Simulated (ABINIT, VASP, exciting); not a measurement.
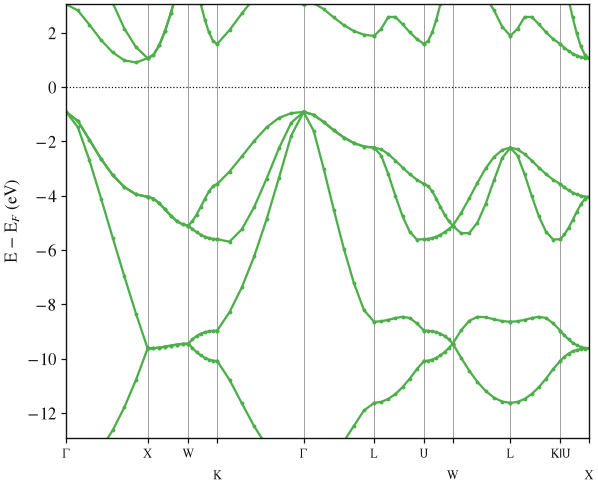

Band structure. Energies are counted from the Fermi level, put mid-gap where there is a gap.

**Which of these calculations gave it?**
A. diamond-type Si, space group Fd-3m (No. 227), 2 atoms in the primitive cell (cubic a = 5.469 Å); PBE0
B. bcc Nb, space group Im-3m (No. 229), 1 atom in the primitive cell (cubic a = 3.328 Å); PBEsol
C. zincblende AlN, space group F-43m (No. 216), 2 atoms in the primitive cell (cubic a = 4.368 Å); PBE

A. The bands leave a gap. The gap along this path is 1.82 eV and indirect, from the valence-band top at Γ to the conduction-band bottom between Γ and X; the smallest direct gap is 3.96 eV, at Γ. Three bands meet at the valence-band top at Γ: it is triply degenerate (spin aside). The direct gaps are 4.11 eV at L, 5.16 eV at U and 5.10 eV at X. A face-centred cubic lattice: the path Γ–X–W–K–Γ–L–U–W–L–K|U–X runs through the special points of its Brillouin zone.

Method: PBE0, VASP PAW PBE potentials, release 64 (Si), no spin polarisation, no spin-orbit coupling, 8×8×8 k mesh, 450 eV cutoff, Gaussian smearing of 0.02 eV (VASP).

The PAW data sets were made with another functional. The cell was derived from a database entry in an earlier step, so it needn't be the measured one.

Wall times: PBE band structure in ABINIT (2 atoms), 44 s on one thread of Arm Neoverse V2. The times give a sense of scale. The hosts were shared, so the times are rough.
